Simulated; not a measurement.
**Run report: Ti12S, single-point calculation (part 2 of 2)**

Continued. System: Ti12S (slab, 13 atoms in the cell). Method: DFT, PBE, plane waves, PAW, PAW set soft_1, Ueff = -5 eV on Ti d, no spin polarisation; cutoff 420 eV, 6×6×1 k-mesh, Gaussian smearing of 0.1 eV. The structure derives from an entry of the Crystallography Open Database. Some settings of this run were made unusual or wrong on purpose.

Geometry of the input (Å; fractional positions):
```
5.8151  0.0000  0.0000
-2.9075  5.0360  0.0000
0.0000  0.0000  19.9935
Ti 0.3333  0.1667  0.2001
Ti 0.3333  0.6667  0.2001
Ti 0.8333  0.1667  0.2001
Ti 0.8333  0.6667  0.2001
Ti 0.1667  0.3333  0.3124
Ti 0.1667  0.8333  0.3124
Ti 0.6667  0.3333  0.3124
Ti 0.6667  0.8333  0.3124
Ti 0.0000  0.0000  0.4248
Ti -0.0000  0.5000  0.4248
Ti 0.5000  0.0000  0.4248
Ti 0.5000  0.5000  0.4248
S  0.2500  0.1667  0.5155
```

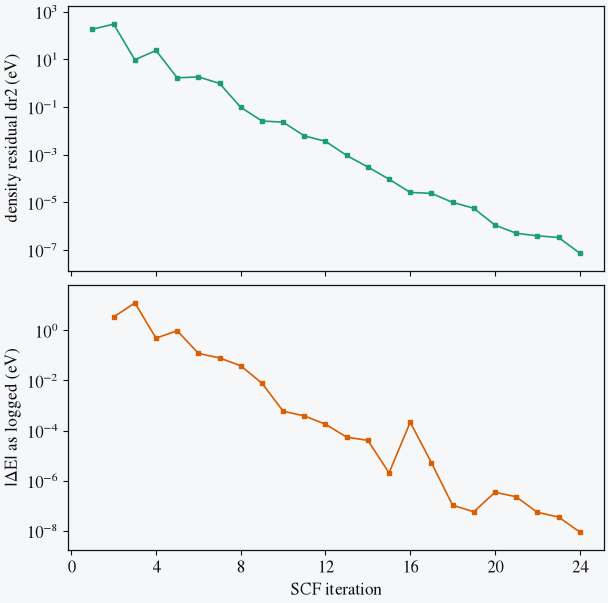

Figure 1. Convergence of the self-consistent field: density residual dr2 and size of the energy change against the SCF iteration. The residual comes down, with one marked jump up, by a factor of about 2.5, at step 4.

```
SCF converged after 24 iterations
Free energy (F): -30957.063311 eV
Harris-Foulkes:  -30957.063311 eV  (|F-HF|=7.79e-8)
Internal energy: -30956.932705 eV  (E = F + TS)
E sigma→0 (E₀):  -30956.998008 eV
Entropy (-TS):   -0.130606 eV (-10.047 meV/atom)
Fermi energy:    1.831024 eV
Dipole field:    D = -0.013663 V/Å  (p = -0.044210 e·Å, saw-weighted, corrected)
Work function:   Φ+ = 5.0300 eV   Φ− = 4.7568 eV
Levels:          The Fermi level and band energies are counted from a zero that moves with the ramp; work functions are not
--- Per-component energies (eV) ---
  E_band       = -3470.428383
  E_kinetic    = 3496.916052
  E_local      = -109666.618505  (includes V_loc(G=0)·N_el)
  E_nonlocal   = 777.351629
  E_hartree    = 52945.668620
  E_xc         = -1477.614810
  E_vxc        = -1821.095725  (∫ρ·V_xc dr)
  E_hubbard    = -64.065434  (on-site DFT+U / exact-exchange correction)
  E_vhub       = -34.818173  (the Hubbard potential's part of the band-sum identity)
  E_paw        = -13124.581356  (= ΣΔE_a)
  E_vpaw       = -2111.960245  (= ΣTr[D̂ρ^β])
  E_aug_tail   = -0.000956  (compensation charges beyond the density's cutoff)
  E_efield     = 0.000302  (sawtooth field / dipole correction)
  E_vefield    = -1.524766  (∫n·V_field dr)
  E_ewald      = 36156.011752
  E_smearing   = -0.130606  (= −TS)
  E_closure    = 0.000000  (closes the sum)
  Σ components = -30957.063311   (vs F -30957.063311, Δ=0.00e0)
--- Forces (eV/Å), atoms counted from 1 ---
  atom   1  Ti     0.00929340     0.01078578     0.33821971
  atom   2  Ti    -0.04238907    -0.02125514     0.28523130
  atom   3  Ti    -0.02718260     0.04502210     0.29471045
  atom   4  Ti     0.02487645    -0.04284687     0.33460773
  atom   5  Ti     0.00338694     0.12827083    -0.23741212
  atom   6  Ti     0.14794148    -0.07419795    -0.20861946
  atom   7  Ti     0.07278639     0.00226308    -0.04612902
  atom   8  Ti    -0.08318579    -0.03022121    -0.20499662
  atom   9  Ti    -0.85525728    -0.64286757    -0.50950889
  atom  10  Ti     0.05623237    -0.10856320    -0.09709767
  atom  11  Ti    -0.09542221     0.04643897     0.15954660
  atom  12  Ti     0.03095563     0.09828489     0.26280505
  atom  13  S      0.75793693     0.58888380    -0.37156303
  max |Σ_I F_I| component: 2.06e-4 eV/Å
--- Band table (eV; the first three rows and the last of 20) ---
  k-point 0: bands = ["-54.0112", "-53.9487", "-53.9039", "-53.8654", "-53.8629", "-53.8614", "-53.8533", "-53.7628", "-53.7007", "-53.6424", "-53.6359", "-53.6259", "-30.5583", "-30.5483", "-30.5202", "-30.5068", "-30.4859", "-30.4810", "-30.4405", "-30.4295", "-30.4035", "-30.3953", "-30.2839", "-30.2206", "-30.1844", "-30.1564", "-30.1081", "-30.0938", "-30.0853", "-30.0726", "-30.0713", "-30.0485", "-30.0433", "-30.0306", "-30.0225", "-29.9497", "-29.9491", "-29.9251", "-29.9074", "-29.8687", "-29.8672", "-29.8596", "-29.8135", "-29.8085", "-29.8005", "-29.7964", "-29.6982", "-29.6974", "-10.5413", "-3.0780", "-2.0223", "-1.6811", "-1.4075", "-1.2617", "-0.8424", "-0.8316", "-0.7890", "-0.6730", "-0.3392", "-0.2980", "-0.1902", "0.1106", "0.1424", "0.2054", "0.3408", "0.3562", "0.4085", "0.8306", "1.0327", "1.3912", "1.7960", "1.9826", "2.1259", "2.1937", "2.3243", "2.4053", "2.4147", "2.4349", "2.4982", "2.5545", "2.5724", "2.6104", "2.6747", "2.7250", "2.7417", "2.7549", "2.7890", "2.8133", "3.1087", "3.2189"]
  k-point 1: bands = ["-54.0081", "-53.9425", "-53.9026", "-53.8685", "-53.8633", "-53.8605", "-53.8541", "-53.7629", "-53.6959", "-53.6440", "-53.6348", "-53.6263", "-30.5384", "-30.5249", "-30.4973", "-30.4963", "-30.4661", "-30.4557", "-30.4187", "-30.4151", "-30.3891", "-30.3777", "-30.2831", "-30.2306", "-30.1972", "-30.1712", "-30.1266", "-30.1056", "-30.0984", "-30.0916", "-30.0719", "-30.0558", "-30.0353", "-30.0248", "-30.0125", "-29.9899", "-29.9588", "-29.9568", "-29.9213", "-29.8637", "-29.8620", "-29.8521", "-29.8224", "-29.8194", "-29.8051", "-29.7935", "-29.7294", "-29.7052", "-10.5382", "-2.8985", "-1.9057", "-1.6673", "-1.3695", "-1.1465", "-0.7851", "-0.7131", "-0.6922", "-0.5841", "-0.3185", "-0.2038", "-0.0863", "0.2108", "0.2493", "0.3109", "0.4048", "0.4467", "0.4808", "0.8683", "1.0084", "1.3661", "1.7530", "1.9595", "2.0637", "2.1309", "2.1974", "2.2223", "2.2799", "2.3221", "2.4199", "2.4881", "2.5174", "2.5607", "2.5920", "2.6433", "2.7076", "2.8161", "2.8229", "2.8632", "2.9022", "2.9592"]
  k-point 2: bands = ["-54.0019", "-53.9258", "-53.9000", "-53.8824", "-53.8611", "-53.8583", "-53.8556", "-53.7632", "-53.6831", "-53.6517", "-53.6328", "-53.6263", "-30.4963", "-30.4737", "-30.4637", "-30.4356", "-30.4228", "-30.3942", "-30.3850", "-30.3581", "-30.3475", "-30.3333", "-30.2823", "-30.2526", "-30.2286", "-30.2071", "-30.1778", "-30.1515", "-30.1483", "-30.1221", "-30.0932", "-30.0642", "-30.0476", "-30.0415", "-30.0108", "-29.9990", "-29.9823", "-29.9794", "-29.9393", "-29.8762", "-29.8695", "-29.8496", "-29.8462", "-29.8309", "-29.8112", "-29.8017", "-29.7763", "-29.7245", "-10.5320", "-2.4158", "-1.6929", "-1.6191", "-1.3267", "-0.9408", "-0.7484", "-0.4371", "-0.4094", "-0.3208", "-0.1873", "-0.0135", "0.1091", "0.4447", "0.5236", "0.5348", "0.6128", "0.6531", "0.7091", "1.0107", "1.0605", "1.3160", "1.4898", "1.6151", "1.7162", "1.8056", "1.8633", "1.8702", "1.9764", "2.0835", "2.1749", "2.2239", "2.2896", "2.3477", "2.3786", "2.5147", "2.6531", "2.6771", "2.7421", "2.7726", "2.8301", "2.8559"]
  k-point 19: bands = ["-53.9998", "-53.9043", "-53.9030", "-53.8900", "-53.8661", "-53.8590", "-53.8574", "-53.7618", "-53.6732", "-53.6568", "-53.6379", "-53.6227", "-30.4766", "-30.4550", "-30.4243", "-30.4019", "-30.3982", "-30.3711", "-30.3351", "-30.3219", "-30.3191", "-30.2830", "-30.2740", "-30.2575", "-30.2486", "-30.2186", "-30.2083", "-30.1874", "-30.1853", "-30.1726", "-30.1650", "-30.1099", "-30.0651", "-30.0161", "-30.0135", "-29.9943", "-29.9678", "-29.9389", "-29.9178", "-29.9130", "-29.9042", "-29.8930", "-29.8460", "-29.8395", "-29.8264", "-29.8043", "-29.7540", "-29.7463", "-10.5313", "-1.9301", "-1.8229", "-1.4318", "-1.3862", "-1.1817", "-0.4845", "-0.3195", "-0.1025", "-0.0930", "-0.0791", "-0.0341", "0.2709", "0.4321", "0.6756", "0.7206", "0.8521", "0.9457", "0.9726", "0.9972", "1.2491", "1.3175", "1.3668", "1.4187", "1.4914", "1.5145", "1.6668", "1.7365", "1.7787", "1.8040", "1.8256", "1.9560", "2.0785", "2.1444", "2.2171", "2.3209", "2.4467", "2.4826", "2.6056", "2.7381", "2.9065", "2.9376"]
Occupation matrices written to [file]
```

Run time: the run behind this (13 atoms in its input) took 67 s of wall time on 2 threads of Intel Xeon 6975P-C (Granite Rapids), with a peak memory of 1.9 GiB. Command: `dft run input.yaml --threads 2 --pin off --max-ram 6144MiB --backend cpu --events-out ev --progress --plain --runs-dir out`. The host was shared, so the time is rough. The program was a development build.
